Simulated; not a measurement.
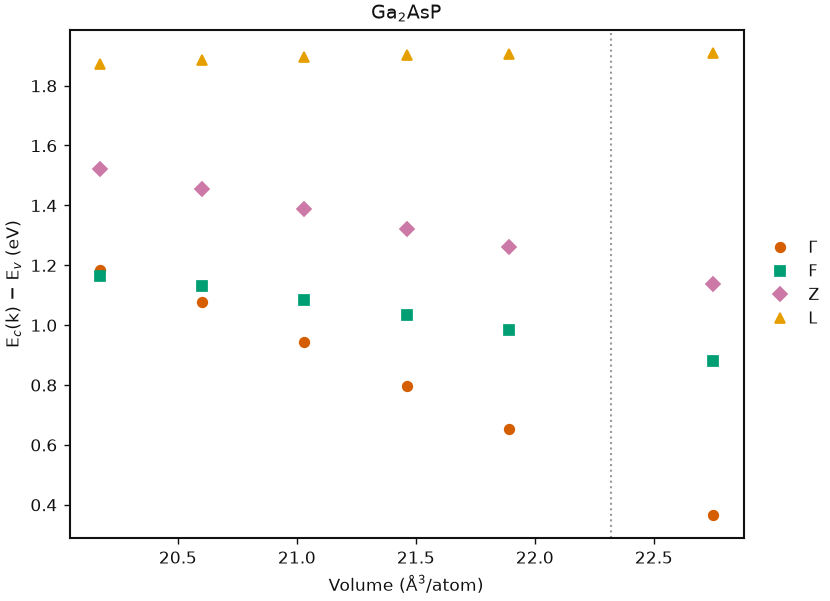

Lowest conduction level at each named k point, counted from the valence-band top at Γ. In reduced coordinates of the cell that was run, F is (0.5, 0.5, 0), Z is (0.5, 0.5, 0.5) and L is (0.5, 0, 0). One run is left out (dotted line).

System: Ga₂AsP, space group R3m (No. 160), 4 atoms in the primitive cell. The cell is scaled at fixed shape and fractional positions. At 21.46 Å³/atom, a = 3.930 Å, c = 19.252 Å (hexagonal axes). LDA, built-in PAW, no spin polarisation, no spin-orbit coupling, 8×8×8 k mesh, 420 eV cutoff.

```
       volume  Γ (eV)  F (eV)  Z (eV)  L (eV)
20.17 Å³/atom    1.18    1.17    1.52    1.87
20.60 Å³/atom    1.08    1.13    1.45    1.88
21.03 Å³/atom    0.94    1.08    1.39    1.89
21.46 Å³/atom    0.80    1.03    1.32    1.90
21.89 Å³/atom    0.65    0.98    1.26    1.91
22.75 Å³/atom    0.36    0.88    1.14    1.91
```

> What does the missing run, at 22.32 Å³/atom, give?

Fits through the other points against the logarithm of the volume give 0.51 eV at Γ (a parabola), 0.93 eV at F (a straight line), 1.20 eV at Z (a straight line) and 1.91 eV at L (a straight line). The run itself gives 0.51, 0.93, 1.20 and 1.91 eV, within 0.01 eV of the estimates.

> What are the deformation potentials dE/d ln V?

Straight lines against ln V have slopes of −6.9 eV at Γ, −2.4 eV at F, −3.2 eV at Z and +0.3 eV at L. The points bend away from straight lines by up to 0.03 eV, so these are means over the range.

Spin-orbit coupling is left out, which matters for As. The PAW data sets were made with another functional. LDA, GGA and most meta-GGA functionals understate gaps. The cell comes from a database of computed structures, and whether it is the stable form of this composition wasn't checked.

Wall times with 4 atoms in the input: LDA single point (6 runs), 7.4 to 13 s each; LDA band structure, 28 s. They ran on one thread of Intel Xeon at 2.3 GHz. Launch command: `dft run input.yaml --threads 1 --pin off --max-ram 3584MiB --backend cpu --events-out ev --progress --plain --runs-dir out`. This isn't a like-for-like benchmark. The hosts were shared, so the times are rough. The program was a development build.
